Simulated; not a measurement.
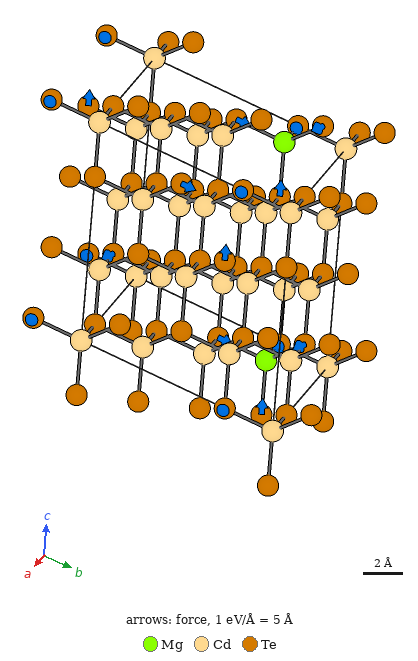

Starting geometry of a defect cell of composition MgCd$_{15}$Te$_{16}$ with the computed forces as blue arrows. Style: ball-and-stick. Shown: the cell of the calculation, slightly off an axis.

Method: DFT PBE, scalar-relativistic, plane waves, PAW. Set-up: plane-wave cutoff 420 eV; k-point mesh 2 × 2 × 2; occupations gaussian; smearing width 0.02 eV; mesh shifted by (0.5, 0.5, 0.5); no spin polarisation; atoms relaxed in a fixed cell; force threshold 0.03 eV/Å; at most 40 steps.

**What follows when this structure is relaxed?**

It isn't relaxed: the largest force vector, on Te atoms, is 0.18 eV/Å. The atoms end up moving mostly along the starting forces (cosine between the two patterns 0.90). The energy falls by 13.9 meV per cell of the calculation in 2 geometry steps. Largest force component: 0.1 eV/Å at the start, 0.0034 eV/Å at the end. The largest moves, 0.039 Å, are those of Te atoms. Largest moves by element: Te 0.039 Å, Cd 0.010 Å. Mg stays in place. The lattice vectors keep their values. Among the contacts that change: Mg–Te 2.867 → 2.828 Å. The run took 56 s on 8 threads of Arm Neoverse V2, on a shared host, peak memory 3.8 GiB.
